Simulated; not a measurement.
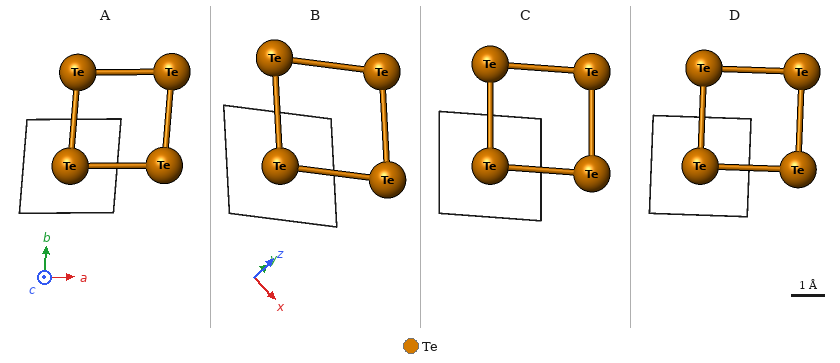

A scan of crystalline Te (R-3m): the cell is strained along x alone, with the atoms kept at their fractional coordinates. x, y and z are the Cartesian axes of the input. Style: ball-and-stick. Shown: the cell of the calculation, repeated 2 × 2 × 3 with one cell outlined, along the c axis.

Method: DFT LDA, scalar-relativistic, plane waves, PAW. (plane-wave cutoff 420 eV; k-point mesh 15 × 15 × 15; occupations gaussian; smearing width 0.15 eV; no spin polarisation). Energies (free energies at the smearing named) are counted from the cell as listed in its source, which wasn't relaxed.

Q: Rank the frames from lowest to highest energy.

A: Lowest first: C (the strain 0.00, 0.0 meV/atom), D (the strain −0.075, 30.2 meV/atom), B (the strain 0.1125, 118.4 meV/atom), A (the strain −0.15, 178.5 meV/atom). Over the whole scan: of the computed points the lowest is at the strain 0.00, 0.0 meV/atom. At the ends of the scan the energy is 178.5 meV/atom (−0.15) and 118.4 meV/atom (0.1125). The unrelaxed reference is under a pressure of −1.4 GPa, which tilts the curve. The distortion takes the space group from R-3m to C2/m. At the strain −0.15 the cell of the drawing goes a 3.154 → 2.911 Å, b 3.154 → 2.911 Å, α 94.0° → 94.3°, β 94.0° → 94.3°, γ 94.0° → 84.7°.

Cost: 5 of the runs behind this (LDA single point) took 7.9 to 20 s of wall time each (median 18 s), on one thread (processor not recorded). The program was a development build.
